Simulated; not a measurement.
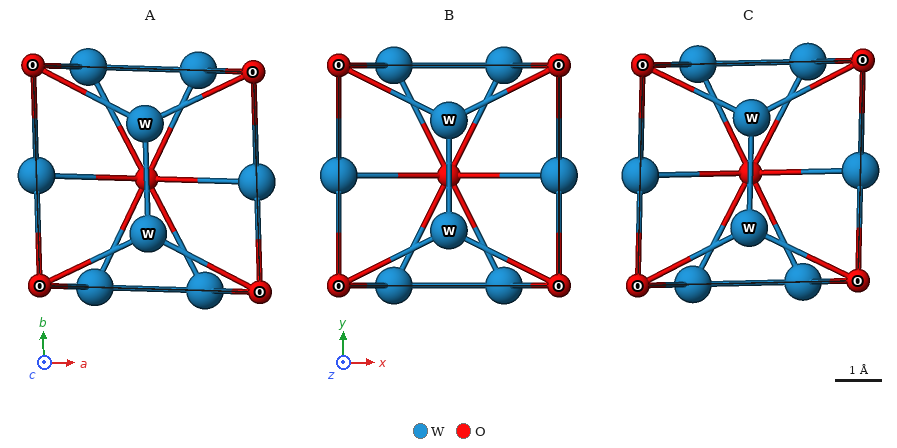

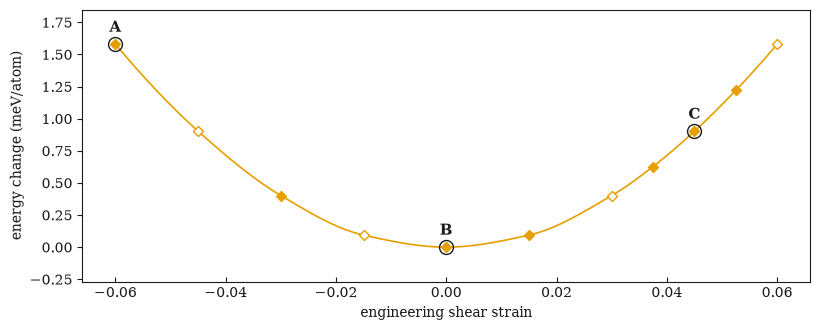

A crystal of W3O (Pm-3n): the cell is strained in shear in the xy plane, with the atoms kept at their fractional coordinates. x, y and z are the Cartesian axes of the input. The lettered frames are marked on the plot. Hollow markers are points alike by symmetry, not computed again. A ball-and-stick model of the cell of the calculation, seen along the c axis.

These are results of DFT PBE, scalar-relativistic, plane waves, PAW, not measurements. Settings: plane-wave cutoff 420 eV; k-point mesh 8 × 8 × 8; occupations gaussian; smearing width 0.15 eV; no spin polarisation. Energies (free energies at the smearing named) are counted from the relaxed crystal.

Q: Describe the profile.

A: The lowest computed point lies at the strain 0.00 (0.00 meV/atom). The end points stand at 1.58 meV/atom (−0.06) and 1.58 meV/atom (0.06). The curvature at zero strain, (1/V) d²E/dε², is about 9.9 GPa; it is C₆₆ with clamped ions. The distortion takes the space group from Pm-3n to Cccm. At the strain −0.06 the cell of the drawing goes a 4.885 → 4.887 Å, b 4.885 → 4.887 Å, γ 90.0° → 93.4°.

The computed points:

```
engineering shear strain  energy change (meV/atom)
                 −0.0600                      1.58
                 −0.0450                      0.90
                 −0.0300                      0.40
                 −0.0150                      0.09
                  0.0000                      0.00
                  0.0150                      0.09
                  0.0300                      0.40
                  0.0375                      0.63
                  0.0450                      0.90
                  0.0525                      1.22
                  0.0600                      1.58
```

Points that are alike by symmetry were computed once.

Cost: 7 of the runs behind this (PBE single point; inputs of 8 atoms) took 20 to 59 s of wall time each (median 57 s), on 2 threads of AMD EPYC (Zen 3). Launch command: `dft run input.yaml --threads 2 --pin off --max-ram 5120MiB --backend cpu --events-out ev --progress --plain --runs-dir out`. The hosts were shared, and the program was a development build.
